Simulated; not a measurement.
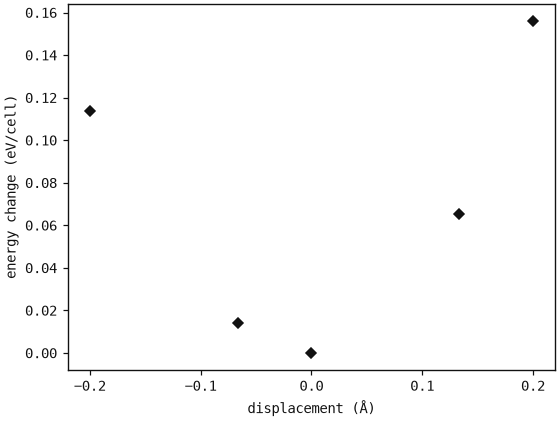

The plot gives the computed energy change against displacement.

Computed with an electronic-structure code: one atom of a crystal moved along a line, all else fixed, by plane-wave density functional theory with PAW datasets, free energies less that of the undisturbed cell, pressure positive in compression; scalar-relativistic. Level: PBEsol, no spin polarisation.

For which of these solids was it computed?
A. Ta₂O₅, Pmmm (No. 47), 13.0 Å³/atom, direction [-0.84668, 0.0, 0.5321], moved atom 1
B. WS₂, R3m (No. 160), 17.7 Å³/atom, direction [0.0, 0.76264, -0.64682], moved atom 5
C. Al₂Cu, Fm-3m (No. 225), 15.6 Å³/atom, direction [0.81652, 0.0, -0.57732], moved atom 1

C, Al₂Cu: energy change from 0.0000 eV/cell to 0.1561 eV/cell. The others give: Ta₂O₅, energy change from −0.16 eV/cell to 1.95 eV/cell; WS₂, energy change from 0.0000 eV/cell to 0.3938 eV/cell.

For Ta₂O₅, limits of the calculation: atoms far too close at some points of the scan.

For WS₂, limits of the calculation: reference crystal is not relaxed.

Run times: 24 of the runs behind this (PBEsol single point; inputs of 7 to 12 atoms) took 6.9 to 74 s of wall time each (median 17 s), on 1 to 2 threads of AMD EPYC 9R45 (Zen 5) or Intel Xeon 6975P-C (Granite Rapids). The hosts were shared, and the program was a development build.
